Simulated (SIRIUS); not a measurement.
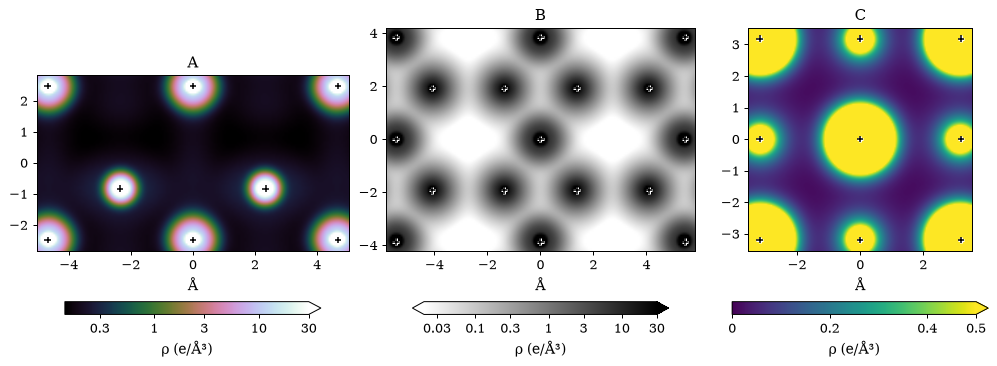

The electron density of 3 systems, each on a plane through atoms (crosses mark nuclei in the plane).

Method: Kohn-Sham DFT of a periodic cell, PBEsol, all-electron FP-LAPW in SIRIUS 7.12.0.

System 1: CaF2, the (110) plane of the conventional cell. Space group Fm-3m.

```xyz
12
Lattice="5.4620 0.0000 0.0000 0.0000 5.4620 0.0000 0.0000 0.0000 5.4620" Properties=species:S:1:pos:R:3 pbc="T T T"
Ca    0.0000    0.0000    0.0000
Ca    2.7310    2.7310    0.0000
Ca    2.7310    0.0000    2.7310
Ca    0.0000    2.7310    2.7310
F     4.0965    1.3655    1.3655
F     1.3655    4.0965    1.3655
F     1.3655    1.3655    4.0965
F     4.0965    4.0965    4.0965
F     1.3655    1.3655    1.3655
F     4.0965    4.0965    1.3655
F     4.0965    1.3655    4.0965
F     1.3655    4.0965    4.0965
```

System 2: CsH, the (010) plane of the conventional cell. Space group Fm-3m.

```xyz
8
Lattice="6.3760 0.0000 0.0000 0.0000 6.3760 0.0000 0.0000 0.0000 6.3760" Properties=species:S:1:pos:R:3 pbc="T T T"
Cs    0.0000    0.0000    0.0000
Cs    3.1880    3.1880    0.0000
Cs    3.1880    0.0000    3.1880
Cs    0.0000    3.1880    3.1880
H     3.1880    0.0000    0.0000
H     0.0000    3.1880    0.0000
H     0.0000    0.0000    3.1880
H     3.1880    3.1880    3.1880
```

System 3: TiAl, the (110) plane of the conventional cell. Space group P-6m2; a structure from a database of computed crystals, not necessarily the ambient phase.

**Which map belongs to which system?**

Panel A is system 3, TiAl: the plane holds Ti and Al. Ti–Al (2.87 Å): ρ is about 0.2 e/Å³ halfway. Panel B is system 1, CaF2: the plane holds Ca and F. Ca–F (2.37 Å): ρ at the midpoint is about 0.22 e/Å³. Panel C is system 2, CsH: the plane holds Cs and H. Cs–H (3.19 Å): ρ is about 0.1 e/Å³ halfway.

Time and hardware: 3 timed runs behind this (PBEsol single point; inputs of 2 to 3 atoms) needed 48 to 64 s of wall time each, on one thread of AMD EPYC 9R45 (Zen 5) or Arm Neoverse V2. The hosts were shared with other jobs, which can slow a run.
